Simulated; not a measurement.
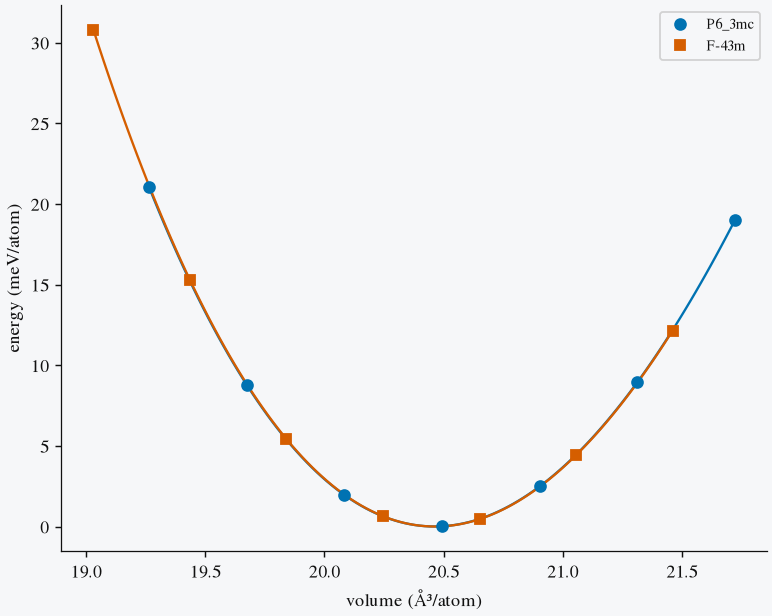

Calculation: plane-wave DFT, no spin polarisation; energies at scaled volumes of the given cell, shape and fractions fixed, counted from the fit's minimum, third-order Birch-Murnaghan fit. Level: PBEsol.

- occupations: Fermi–Dirac
- smearing width: 0.05 eV
- potentials: built-in PAW
- wave cutoff: 420 eV
- density cutoff: 1680 eV

Caption: Energy against volume, with one curve for each structure, for AlP. Each energy curve has its own zero, so the curves don't rank the structures.

Settings that differ: P6_3mc: k mesh 8×8×4; F-43m: k mesh 8×8×8.

The fitted equilibrium volumes, smallest first, are P6_3mc 20.462, F-43m 20.464 Å³/atom. The fitted bulk moduli, smallest first, are P6_3mc 86.8, F-43m 86.9 GPa.

Note: shape and atomic fractions are frozen while scaling, which makes layered, chain and framework solids too stiff.

Time and hardware: of two timed runs behind this (PBEsol equation of state; inputs of 2 to 4 atoms), the shorter needed 8.4 s of wall time and the longer 15 s, on 1 to 2 threads of AMD EPYC 7R43 (Zen 3) or Intel Xeon at 2.3 GHz. The hosts were shared with other jobs. The program was a development build.
